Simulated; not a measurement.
# Single-point calculation, with input and output: Al₁₆HO₂₄ (charge +1) (part 2 of 2)

Continued. System: Al₁₆HO₂₄ (defect cell, 41 atoms in the cell, total charge +1). Method: DFT PBE, scalar-relativistic, plane waves, PAW, spin-polarised; cutoff 420 eV, 3×3×3 k-mesh, Gaussian smearing of 0.05 eV, collinear spins. The structure derives from a Materials Project entry.

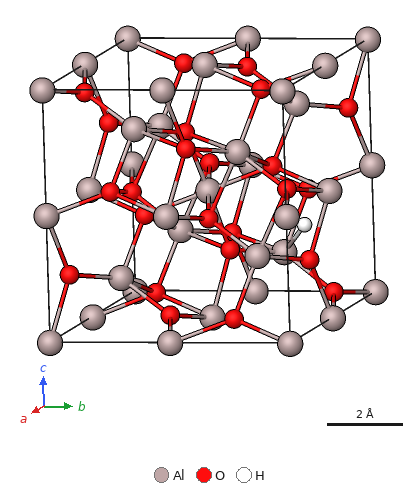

**Figure 1.** The structure (ball-and-stick view of the cell of the calculation, seen slightly off an axis). An atom can appear more than once, as a periodic image.

## Output, continued
```
--- Forces (eV/Å), atoms counted from 1 ---
  atom   1  Al     0.59320408    -0.03310141    -0.33367805
  atom   2  Al    -0.32898338    -0.49618067    -0.33003265
  atom   3  Al     0.00186770    -0.00242809     1.19821637
  atom   4  Al    -0.26422975     0.53108382    -0.33065859
  atom   5  Al    -0.77458923     0.49940074     0.11994663
  atom   6  Al     0.81786959     0.41664969     0.11918487
  atom   7  Al     0.00155792     0.00253864    -0.18286558
  atom   8  Al    -0.04682160    -0.91724552     0.12043032
  atom   9  Al    -0.60499530     0.07421898     0.38552964
  atom  10  Al     0.36791111     0.48594785     0.38567455
  atom  11  Al     0.00126760     0.00098694    -2.94384797
  atom  12  Al     0.23723913    -0.56236236     0.38666420
  atom  13  Al     0.17268695    -0.10603308    -0.23330830
  atom  14  Al    -0.17588496    -0.09599502    -0.23160153
  atom  15  Al    -0.00194479    -0.00014453     0.04919810
  atom  16  Al     0.00421535     0.19765788    -0.23125800
  atom  17  O      1.05833142    -0.13417452     1.10410744
  atom  18  O     -0.11688049     0.24514750    -0.14309169
  atom  19  O      0.03768133    -0.18139612    -0.01828343
  atom  20  O     -0.05164230     0.12285996    -0.21342530
  atom  21  O      0.68653248    -0.78736971    -0.97359914
  atom  22  O     -0.27004843    -0.16844215    -0.04509202
  atom  23  O      0.02162811     0.05182349     0.30068969
  atom  24  O      0.11311890     0.24639780     0.13536511
  atom  25  O      0.15482955    -0.22206600     0.13776457
  atom  26  O     -1.02595788    -0.20042453    -0.97401775
  atom  27  O      0.03488981    -0.04495848     0.30307915
  atom  28  O     -0.01066124     0.31932781    -0.04662817
  atom  29  O     -0.15370293    -0.22341655    -0.14401903
  atom  30  O     -0.08024565    -0.10247454    -0.21262303
  atom  31  O      0.14015624     0.12449037    -0.01816933
  atom  32  O     -0.41234022     0.98023133     1.10801781
  atom  33  O      0.13409810    -0.01731707    -0.21197933
  atom  34  O     -0.64307312    -0.84742451     1.10399429
  atom  35  O     -0.17739674     0.05823248    -0.01772524
  atom  36  O      0.26839372    -0.02016245    -0.14438877
  atom  37  O      0.28113234    -0.15125644    -0.04591901
  atom  38  O     -0.27098948    -0.02181148     0.13571891
  atom  39  O     -0.05678575    -0.00856263     0.30125406
  atom  40  O      0.33893146     0.99090208    -0.97792739
  atom  41  H     -0.00036525    -0.00312040     1.60933092
  max |Σ_I F_I| component: 2.91e-5 eV/Å
--- Band table (eV; the first three rows and the last of 28) ---
  k-point 0 ↑: bands = ["-12.2300", "-11.0757", "-11.0751", "-11.0523", "-10.9876", "-10.9874", "-10.7469", "-10.0493", "-10.0489", "-10.0305", "-9.8029", "-9.8026", "-9.7934", "-9.7068", "-9.5515", "-9.5512", "-9.5007", "-9.3382", "-9.3380", "-9.2943", "-9.2939", "-9.1447", "-9.0417", "-9.0413", "0.3216", "0.4662", "0.8586", "0.8589", "1.4231", "1.6365", "1.7805", "1.7805", "1.8965", "1.8969", "2.0433", "2.0486", "2.0488", "2.2225", "2.4030", "2.4617", "2.4618", "2.5209", "2.5212", "2.6885", "2.7133", "2.7136", "2.9426", "3.2537", "3.2539", "3.5431", "3.8367", "3.8370", "3.9966", "4.1169", "4.1677", "4.1682", "4.1779", "4.6000", "4.6785", "4.6789", "4.7664", "4.8433", "4.8435", "5.0204", "5.0207", "5.0346", "5.2552", "5.2553", "5.3153", "5.4980", "5.5040", "5.5043", "5.6310", "5.6313", "5.8316", "5.8318", "5.8561", "5.9807", "5.9810", "6.0729", "6.1683", "6.1686", "6.2092", "6.2323", "6.2324", "6.4115", "6.4116", "6.5934", "6.6332", "6.6336", "6.6536", "6.7158", "6.7159", "7.0956", "7.0992", "7.0995", "8.4621", "13.4403", "15.8798", "16.3554", "16.3556", "16.5591", "16.5662", "16.5664", "16.9291", "16.9836", "16.9838", "17.1475", "17.3430", "17.3432", "17.4778", "17.7731", "17.8674", "17.8675", "17.9925", "18.2861", "18.2866", "18.5573", "18.5579", "18.5762", "18.7932", "18.7935", "18.8484", "19.1653", "19.1659", "19.2704", "19.3913", "19.5200", "19.5204", "19.5544", "19.7233", "19.7235", "19.7790", "19.9133", "19.9136", "20.1454", "20.2366", "20.5810"]
  k-point 1 ↑: bands = ["-12.0799", "-11.5982", "-11.1172", "-11.0484", "-10.8760", "-10.7562", "-10.5368", "-10.1667", "-10.0870", "-10.0030", "-9.8651", "-9.8476", "-9.7672", "-9.7296", "-9.6191", "-9.5320", "-9.5057", "-9.4129", "-9.2902", "-9.2400", "-9.1915", "-9.1348", "-9.0420", "-9.0191", "0.4815", "0.5574", "0.8433", "1.0519", "1.3042", "1.4438", "1.5513", "1.5857", "1.7747", "1.8595", "1.9203", "2.0235", "2.0643", "2.1531", "2.2541", "2.3155", "2.4025", "2.4326", "2.6146", "2.7707", "2.8655", "2.9699", "3.0682", "3.2009", "3.5125", "3.5668", "3.7963", "3.8737", "3.9706", "4.1428", "4.2019", "4.3354", "4.4480", "4.5696", "4.6113", "4.6700", "4.7969", "4.8411", "4.9517", "5.0711", "5.1037", "5.1435", "5.2220", "5.3259", "5.3870", "5.4549", "5.4942", "5.5625", "5.5978", "5.6547", "5.6820", "5.7852", "5.8136", "5.8798", "5.9652", "6.0251", "6.1115", "6.1589", "6.1877", "6.2480", "6.3158", "6.3646", "6.4035", "6.4963", "6.5340", "6.5775", "6.6950", "6.7104", "6.8027", "6.9068", "7.0406", "7.0980", "8.4871", "14.0888", "15.4511", "16.2276", "16.3583", "16.5136", "16.6686", "16.8461", "16.8999", "16.9933", "17.0622", "17.1414", "17.2871", "17.3350", "17.4276", "17.5024", "17.6554", "17.8197", "18.0360", "18.1593", "18.2718", "18.3372", "18.4111", "18.5018", "18.5546", "18.7728", "18.8565", "19.0112", "19.1058", "19.2460", "19.3867", "19.5777", "19.6893", "19.7952", "19.8904", "19.9935", "20.0741", "20.1610", "20.2862", "20.3656", "20.4203", "20.6053"]
  k-point 2 ↑: bands = ["-12.0799", "-11.5981", "-11.1173", "-11.0485", "-10.8757", "-10.7563", "-10.5368", "-10.1664", "-10.0872", "-10.0033", "-9.8653", "-9.8477", "-9.7671", "-9.7294", "-9.6192", "-9.5320", "-9.5056", "-9.4129", "-9.2903", "-9.2400", "-9.1915", "-9.1348", "-9.0423", "-9.0189", "0.4816", "0.5573", "0.8431", "1.0521", "1.3041", "1.4439", "1.5515", "1.5858", "1.7746", "1.8598", "1.9200", "2.0232", "2.0643", "2.1533", "2.2541", "2.3154", "2.4027", "2.4326", "2.6145", "2.7708", "2.8656", "2.9699", "3.0682", "3.2008", "3.5128", "3.5669", "3.7964", "3.8733", "3.9705", "4.1425", "4.2020", "4.3355", "4.4482", "4.5697", "4.6111", "4.6700", "4.7970", "4.8409", "4.9515", "5.0712", "5.1037", "5.1436", "5.2221", "5.3260", "5.3872", "5.4551", "5.4938", "5.5621", "5.5977", "5.6549", "5.6821", "5.7854", "5.8136", "5.8796", "5.9651", "6.0250", "6.1114", "6.1590", "6.1880", "6.2481", "6.3158", "6.3647", "6.4035", "6.4960", "6.5342", "6.5775", "6.6949", "6.7103", "6.8026", "6.9067", "7.0408", "7.0980", "8.4871", "14.0888", "15.4510", "16.2276", "16.3581", "16.5138", "16.6687", "16.8462", "16.9001", "16.9934", "17.0621", "17.1412", "17.2870", "17.3351", "17.4279", "17.5025", "17.6553", "17.8199", "18.0360", "18.1593", "18.2720", "18.3372", "18.4109", "18.5021", "18.5544", "18.7729", "18.8563", "19.0110", "19.1058", "19.2463", "19.3867", "19.5779", "19.6894", "19.7952", "19.8905", "19.9934", "20.0742", "20.1609", "20.2859", "20.3652", "20.4205", "20.6048"]
  k-point 13 ↓: bands = ["-11.7894", "-11.6730", "-11.3669", "-11.2289", "-10.8380", "-10.7577", "-10.5099", "-10.2903", "-10.0887", "-10.0363", "-9.8748", "-9.7763", "-9.7463", "-9.6713", "-9.5493", "-9.5231", "-9.4561", "-9.3360", "-9.2806", "-9.2223", "-9.1809", "-9.1435", "-9.0477", "-9.0307", "0.4966", "0.6682", "0.8564", "0.9763", "1.0526", "1.1606", "1.2205", "1.3260", "1.6803", "1.8799", "1.9384", "2.1701", "2.2021", "2.2540", "2.3309", "2.4084", "2.5294", "2.5870", "2.7410", "2.8158", "2.9981", "3.0395", "3.1544", "3.3882", "3.4239", "3.5497", "3.8180", "3.9184", "4.0535", "4.1910", "4.2655", "4.3265", "4.4298", "4.5474", "4.5990", "4.6768", "4.7253", "4.8068", "4.8496", "4.8980", "5.0262", "5.0836", "5.1891", "5.2841", "5.3215", "5.3876", "5.4779", "5.5487", "5.6259", "5.6930", "5.7200", "5.7961", "5.8768", "5.9152", "5.9869", "6.0295", "6.0723", "6.1294", "6.1362", "6.1989", "6.2515", "6.3107", "6.4246", "6.4555", "6.5975", "6.6713", "6.6884", "6.8076", "6.8948", "6.9653", "7.0225", "7.0436", "8.4213", "15.1236", "15.4870", "15.8145", "16.1110", "16.1722", "16.4301", "16.6830", "16.7751", "16.8041", "16.8820", "17.0024", "17.2085", "17.3539", "17.5091", "17.7329", "17.7804", "17.9257", "18.0794", "18.2072", "18.2820", "18.4938", "18.6784", "18.7820", "18.8912", "18.9564", "19.0345", "19.0859", "19.1358", "19.2514", "19.3106", "19.4223", "19.5164", "19.6233", "19.7524", "19.9467", "20.0982", "20.1502", "20.1881", "20.4005", "20.4775", "20.5747"]
--- Löwdin populations: 41 sites ---
  site symbol       q [e]    m [muB]
     0     Al      1.7032    -0.0000
     1     Al      1.7032    -0.0000
     2     Al      1.7220    -0.0000
     3     Al      1.7032    -0.0000
     4     Al      1.6935    -0.0000
     5     Al      1.6935    -0.0000
     6     Al      1.6910    -0.0000
     7     Al      1.6935    -0.0000
     8     Al      1.6799    -0.0000
     9     Al      1.6799    -0.0000
    10     Al      1.7729     0.0000
    11     Al      1.6799    -0.0000
    12     Al      1.6811    -0.0000
    13     Al      1.6810    -0.0000
    14     Al      1.6827    -0.0000
    15     Al      1.6810    -0.0000
    16      O      6.7439    -0.0000
    17      O      6.7787    -0.0000
    18      O      6.7872     0.0000
    19      O      6.7839    -0.0000
    20      O      6.7498     0.0000
    21      O      6.7865     0.0000
    22      O      6.7861    -0.0000
    23      O      6.7835    -0.0000
    24      O      6.7835     0.0000
    25      O      6.7497     0.0000
    26      O      6.7862    -0.0000
    27      O      6.7865    -0.0000
    28      O      6.7787    -0.0000
    29      O      6.7839     0.0000
    30      O      6.7872     0.0000
    31      O      6.7439     0.0000
    32      O      6.7839    -0.0000
    33      O      6.7440     0.0000
    34      O      6.7873    -0.0000
    35      O      6.7787    -0.0000
    36      O      6.7865     0.0000
    37      O      6.7835    -0.0000
    38      O      6.7861    -0.0000
    39      O      6.7496    -0.0000
    40      H      0.6978     0.0000
  spilling = 0.008134 (of n_electrons = 192.000000)
--- Bader charges: 41 sites ---
  site symbol  charge [e]  shift [e]    m [muB]
     0     Al      2.5551     0.0018     0.0000
     1     Al      2.5552     0.0018     0.0000
     2     Al      2.5530     0.0017     0.0000
     3     Al      2.5551     0.0018     0.0000
     4     Al      2.5656     0.0017     0.0000
     5     Al      2.5656     0.0017     0.0000
     6     Al      2.5668     0.0017     0.0000
     7     Al      2.5656     0.0017     0.0000
     8     Al      2.5410     0.0021     0.0000
     9     Al      2.5410     0.0021     0.0000
    10     Al      2.5176     0.0021     0.0000
    11     Al      2.5410     0.0021     0.0000
    12     Al      2.5407     0.0022     0.0000
    13     Al      2.5407     0.0022     0.0000
    14     Al      2.5425     0.0021     0.0000
    15     Al      2.5407     0.0022     0.0000
    16      O     -1.6287     0.0013     0.0000
    17      O     -1.6722     0.0013     0.0000
    18      O     -1.6860     0.0013     0.0000
    19      O     -1.6811     0.0013     0.0000
    20      O     -1.6277     0.0012     0.0000
    21      O     -1.6846     0.0013     0.0000
    22      O     -1.6860     0.0013     0.0000
    23      O     -1.6797     0.0013     0.0000
    24      O     -1.6797     0.0013     0.0000
    25      O     -1.6275     0.0012     0.0000
    26      O     -1.6860     0.0013     0.0000
    27      O     -1.6846     0.0013     0.0000
    28      O     -1.6723     0.0013     0.0000
    29      O     -1.6812     0.0013     0.0000
    30      O     -1.6860     0.0013     0.0000
    31      O     -1.6287     0.0013     0.0000
    32      O     -1.6811     0.0013     0.0000
    33      O     -1.6289     0.0013     0.0000
    34      O     -1.6860     0.0013     0.0000
    35      O     -1.6723     0.0013     0.0000
    36      O     -1.6846     0.0013     0.0000
    37      O     -1.6797     0.0013     0.0000
    38      O     -1.6860     0.0013     0.0000
    39      O     -1.6274     0.0012     0.0000
    40      H      0.2509     0.0002     0.0000
  estimated error of the sums over rays = 3.1e-4 e
```

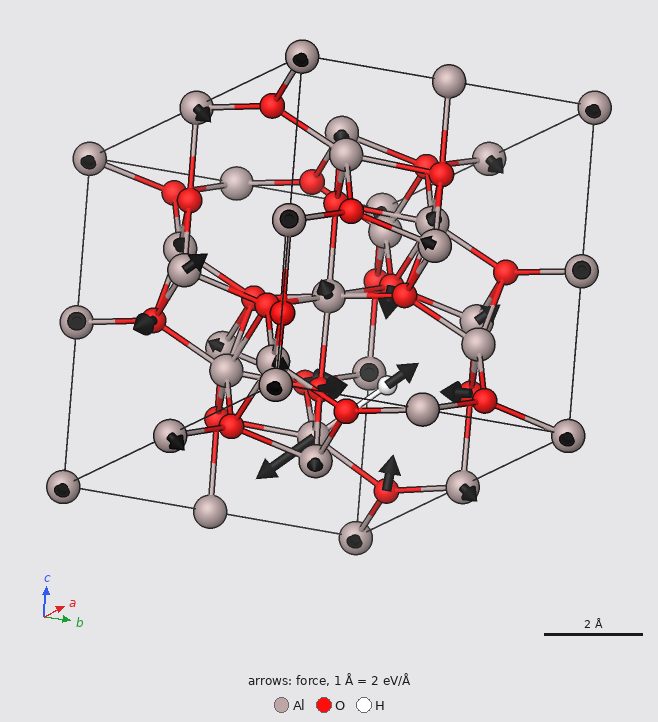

**Figure 2.** Forces on the atoms as black arrows (ball-and-stick view of the cell of the calculation, seen at an oblique angle); the smallest are left out. The largest act on Al11 (2.94 eV/Å); H41 (1.61 eV/Å); O17, O32 (1.54 eV/Å); O34 (1.53 eV/Å), among others. Atoms are counted from 1 in the order of the input and aren't labelled in the picture. The geometry is not a stationary point of this energy.

## Summary

```csv
quantity,value
outcome,converged
electrons treated,192
free energy,−22296.9351 eV
Fermi energy,7.747 eV
gap on the k-point mesh,1.28 eV
net moment of the cell,0.00 μB
integrated absolute moment,0.00 μB
largest force (length of the vector),2.944 eV/Å
wall time,2.8 min (CPU time 11 min)
peak memory,1.8 GiB
```

## Notes

Warnings of the run: starting moments were lost or changed. The cell is charged and computed with a neutralising background, so its energy and pressure depend on the cell and aren't those of a real crystal.

Hardware: 4 threads of Arm Neoverse V2. The host was shared with other jobs. The program was a development build.
